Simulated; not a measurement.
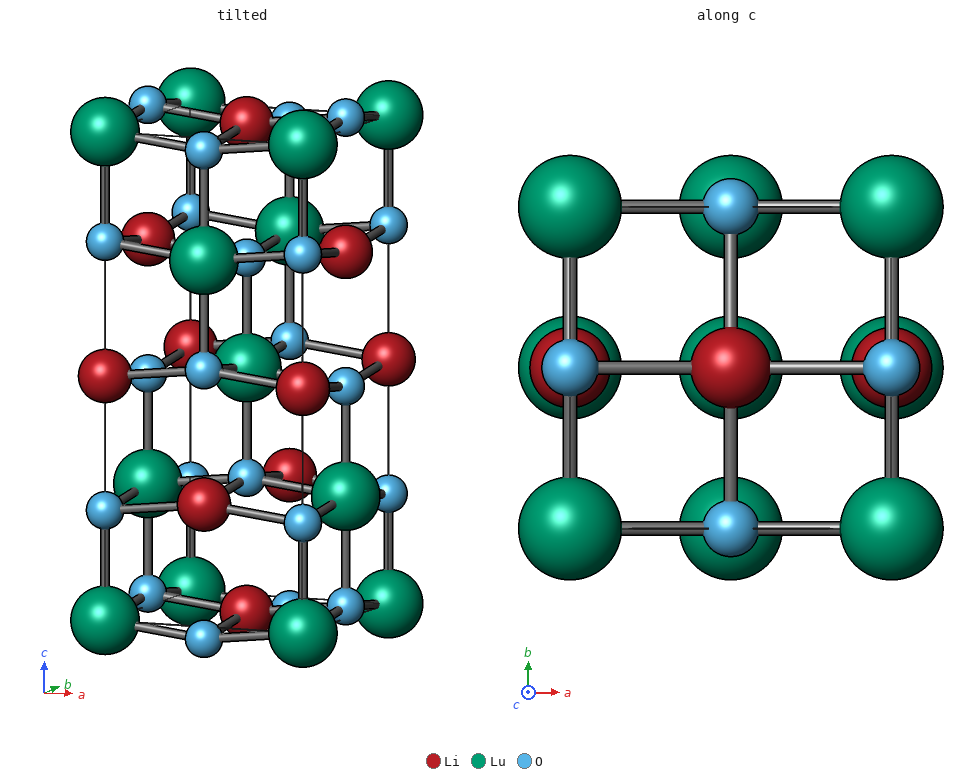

Structure drawing (ball-and-stick), viewed slightly off an axis and along the c axis. Lines trace the edges of the conventional unit cell.

LiLuO2, space group I4_1/amd (No. 141), a = 4.355 Å, b = 4.355 Å, c = 9.982 Å, α = 90.00°, β = 90.00°, γ = 90.00°. Its origin is a structure listed in the Materials Project. Earlier steps of the study, as a rule a relaxation of our own, may have changed the cell and positions, so they can lie some per cent off the listed ones. A calculation with the program used it as input.

This one geometry was computed with an electronic-structure code (DFT, plane waves, PAW) at five levels of theory: PBE with spin-orbit coupling, PBE0, PBE, r2SCAN and HSE06. It was relaxed beforehand with r2SCAN.

Which level gives the highest pressure at this volume, and what does that say about its equilibrium volume?

Answer. Highest: PBE with spin-orbit coupling (3.2 GPa) and PBE (3.5 GPa), which points to the largest equilibrium volume. Lowest, with the smallest volume: r2SCAN (0.0 GPa). Levels within 0.5 GPa of each other can't be told apart.

How does the band gap change with the level of theory?

Answer. PBE with spin-orbit coupling: a gap of 3.85 eV, direct; PBE: a gap of 4.01 eV, direct; r2SCAN: a gap of 4.62 eV, direct; HSE06: a gap of 5.89 eV, direct; PBE0: a gap of 6.61 eV, direct.

Collect the results in a table.

Answer.
| level | cutoff (eV) | k-mesh of the run's cell | gap (eV) | pressure (GPa) |
| --- | --- | --- | --- | --- |
| PBE with spin-orbit coupling | 420 | 8×8×8 | 3.85 | 3.2 |
| PBE0 | 420 | 6×6×6 | 6.61 | 1.0 |
| PBE | 420 | 8×8×8 | 4.01 | 3.5 |
| r2SCAN | 500 | 8×8×8 | 4.62 | 0.0 |
| HSE06 | 420 | 6×6×6 | 5.89 | 1.0 |

Gaps are taken on the k-mesh, the band path or extra points of each run.

Cost: 5 timed runs behind this (inputs of 8 atoms) took 8.2 s to 3.7 min of wall time each (median 44 s), on 4 threads of Arm Neoverse V2. For example: PBE band structure, 8.2 s; r2SCAN single point, 11 s; HSE06 single point, 3.6 min; PBE0 single point, 3.7 min. Launch command: `dft run input.yaml --threads 4 --pin off --max-ram 5529MiB --backend cpu --events-out ev --progress --plain --runs-dir out`. The times give a sense of scale, and aren't a controlled comparison. The hosts were shared with other jobs. The program was a development build.
